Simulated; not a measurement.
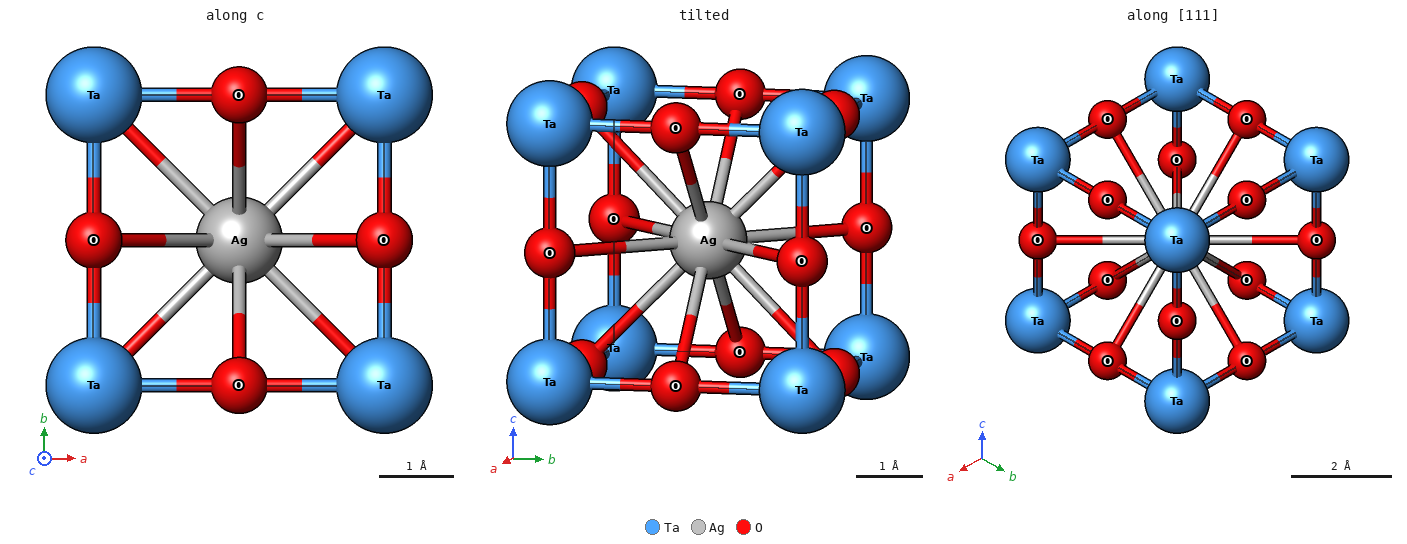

The image is a ball-and-stick drawing of a crystal, viewed along the c axis, slightly off an axis and along [111]. The parallelepiped is the conventional unit cell.

The cell is given by a = 3.96 Å, b = 3.96 Å, c = 3.96 Å, α = 90.00°, β = 90.00°, γ = 90.00°.

> Work out the formula from the picture.

TaAgO$_{3}$. The cell holds 1 Ta, 1 Ag, 3 O, counting shared atoms by their share.

> Which space group does it belong to?

Pm-3m (No. 221), with Ta on 1a, Ag on 1b and O on 3d.

> What are the neighbours of Ag?

Twelve O in a cuboctahedral arrangement at about 2.8 Å. Not all metal-metal contacts are counted.

The model was built from a structure listed in the Materials Project. Earlier steps of the study, as a rule a relaxation of our own, may have changed the cell and positions, so they can lie some per cent off the listed ones. The program was used for an electronic-structure calculation on it.

At this level of theory the run's own cell isn't at rest (compressed, at 6 GPa), so its distances can differ from those at equilibrium, the more so the softer the solid.

Run time: the PBE single point behind this (5 atoms in its input) took 1.3 s of wall time on 4 threads of Arm Neoverse V1, with a peak memory of 0.36 GiB. Command: `dft run input.yaml --threads 4 --pin off --max-ram 4608MiB --backend cpu --events-out ev --progress --plain --runs-dir out`. The host was shared with other jobs. The program was a development build.
